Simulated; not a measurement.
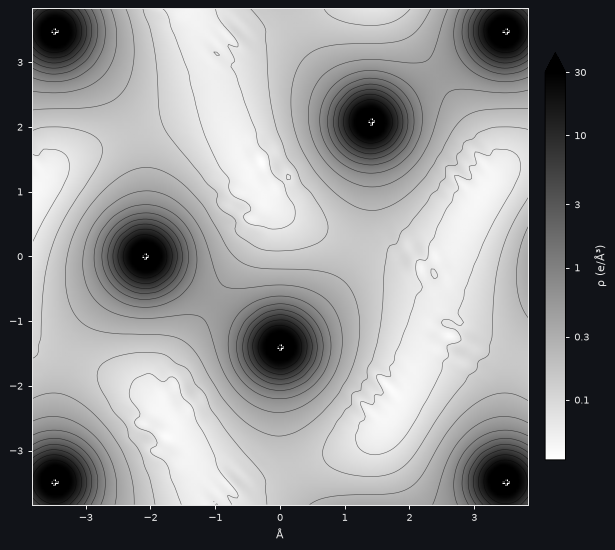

The valence pseudo-density on a plane through atoms (crosses mark nuclei in the plane).

The calculation used DFT r2SCAN, scalar-relativistic, plane waves, PAW.

Candidates:
A. AlN, a = 4.37 Å, b = 4.37 Å, c = 4.37 Å, α = 90.00°, β = 90.00°, γ = 90.00°. Space group F-43m; a cell that goes back to a database of computed crystals (as listed there, or changed since), not necessarily the ambient phase.
B. Ge, a = 6.97 Å, b = 6.97 Å, c = 6.97 Å, α = 90.00°, β = 90.00°, γ = 90.00°. Space group Ia-3; a cell that goes back to a database of computed crystals (as listed there, or changed since), not necessarily the ambient phase.

Q: Which candidate gave the map?

A: Candidate B: Ge on the (100) plane of the conventional cell, which holds Ge. Ge–Ge (2.51 Å): ρ is about 0.46 e/Å³ halfway.

Time and hardware: of two timed runs behind this, the shorter took 2 s of wall time and the longer 1.8 min, on 1 to 2 threads of Intel Xeon 6975P-C (Granite Rapids) or Intel Xeon at 2.5 GHz (Skylake/Cascade Lake). Shared hosts; development build.
